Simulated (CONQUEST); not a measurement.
**Energy of Os along an even scaling of the cell**

System: Os (P6₃/mmc, 4 atoms in the cell).
Method: Kohn-Sham DFT of a periodic cell, PBE, PseudoDojo NC PBE, no spin polarisation (CONQUEST 1.3).

The 7 runs differ only in the geometry, by an even scaling of the cell at fixed fractional positions. The structure derives from an entry of the Crystallography Open Database.

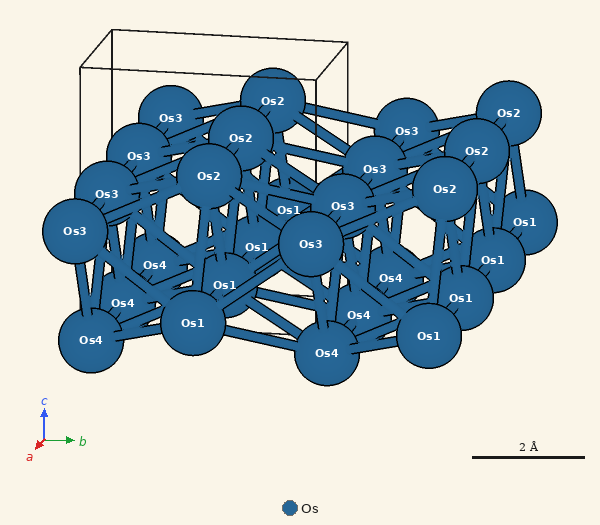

Figure 1. The structure of run 4 (ball-and-stick view of the cell of the calculation, repeated 3 × 2 × 1, seen slightly off an axis; atoms are numbered from 1 in the order of the input).

**Input of run 4**
```
IO.Title Os
IO.Coordinates coords.dat
IO.FractionalAtomicCoords T
IO.Iprint 2
IO.Iprint_init 1
General.NumberOfSpecies 1
General.PseudopotentialType hamann
AtomMove.TypeOfRun static
AtomMove.FullStress T
Grid.PointsAlongX 32
Grid.PointsAlongY 48
Grid.PointsAlongZ 48
DM.SolutionMethod diagon
Diag.MPMesh T
Diag.GammaCentred T
Diag.MPMeshX 8
Diag.MPMeshY 5
Diag.MPMeshZ 5
Diag.kT 0.00183747
minE.SCTolerance 1e-6
SC.MaxIters 100
IO.AtomChargeOutput T
%block ChemicalSpeciesLabel
1 190.200 Os
%endblock
```

Command:
```bash
Conquest
```

Lattice vectors (Å) and fractional positions of run 4:
```
   2.734100    0.000000    0.000000
   0.000000    4.319700    0.000000
   0.000000    0.000000    4.735600
Os  0.000000  0.750000  0.333333
Os  0.500000  0.750000  0.833333
Os  0.000000  0.250000  0.666667
Os  0.500000  0.250000  0.166667
```

Run 3 has the same physical settings and fractional positions; its lattice vectors (Å) are:
```
   2.715750    0.000000    0.000000
   0.000000    4.290708    0.000000
   0.000000    0.000000    4.703817
```

**Results, with one run withheld**

```csv
run,volume per atom (Å³),"free energy per atom, from the lowest run given (meV)",pressure (GPa)
1,13.143,123.12,41.13
2,13.423,62.85,28.53
3,13.703,?,?
4,13.982,3.15,6.48
5,14.262,0.00,−2.57
6,14.542,11.63,−10.55
7,14.821,36.53,−17.82
```

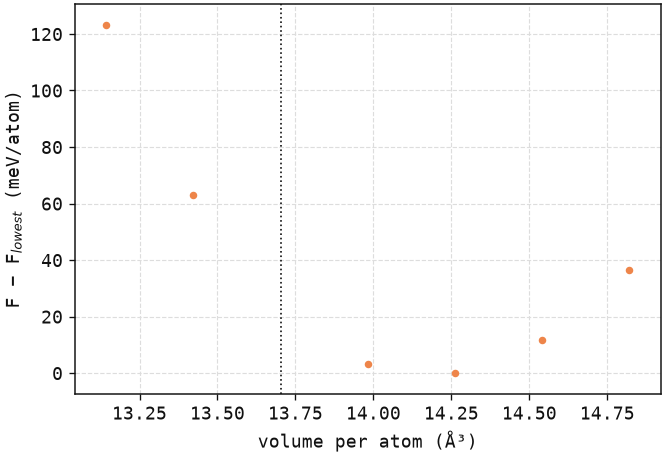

Figure 2. Free energy per atom of the runs given; the dotted line marks run 3.

Estimate the energy of run 3 from the others.

A cubic polynomial in V^(−2/3) (the Birch–Murnaghan form), fitted to the 6 runs given, misses them by at most 0.18 meV per atom. With x = V^(−2/3) − 0.17209 Å⁻², it reads F = 2.3402 + 4364.2 x + 1.5565e+06 x² + 3.4611e+06 x³ (meV per atom). At run 3 it gives 23.54 meV per atom, and the run itself gives 23.32. The slope of the fit gives a pressure −dF/dV of 16.80 GPa there, and the run prints 16.94 GPa. The two needn't agree exactly: the fit is approximate, and the printed stress carries an error of its own. The fit has its minimum at 14.181 Å³ per atom, where V d²F/dV² gives 451 GPa. Cell shape and fractional positions are held, so this is the stiffness under even scaling; the relaxed bulk modulus wasn't computed.

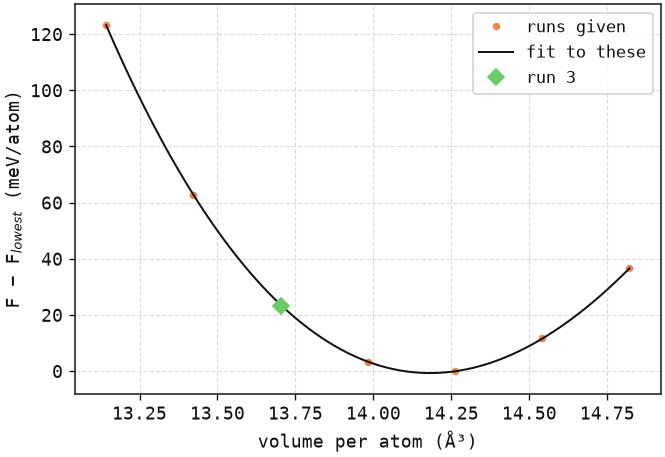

Figure 3. The fit and the withheld run.

**Some lines of the output (run 3)**
```
[...]
      Using Fermi-Dirac smearing
          Free Energy (E-TS)               :      -404.695728017944191 Ha
          DFT Total Energy                 :      -404.663550133243859 Ha
          Free Energy (E-TS)               :      -404.676914043882448 Ha
          DFT Total Energy                 :      -404.675452858715062 Ha
          Free Energy (E-TS)               :      -404.676273306095823 Ha
          DFT Total Energy                 :      -404.675914915285773 Ha
          Free Energy (E-TS)               :      -404.676289776831538 Ha
          DFT Total Energy                 :      -404.675916351728461 Ha
          Free Energy (E-TS)               :      -404.676289933375642 Ha
          DFT Total Energy                 :      -404.675916437580952 Ha
      | Free Energy as E-TS      =      -404.676289933375642 Ha
      |* DFT total energy        =      -404.675916437580952 Ha
    force: Average pressure:     16.94420072 GPa
```

Notes: Points of doubt noted for this run: small atomic basis. Spin–orbit coupling is left out, which matters for Os. With a small basis of atomic orbitals these values can differ much from converged plane-wave results.

Run times: 7 timed runs behind this (PBE equation of state) took 50 to 59 s of wall time each (median 53 s), on one thread of AMD EPYC 9R14 (Zen 4). The hosts were shared, so the times are rough.
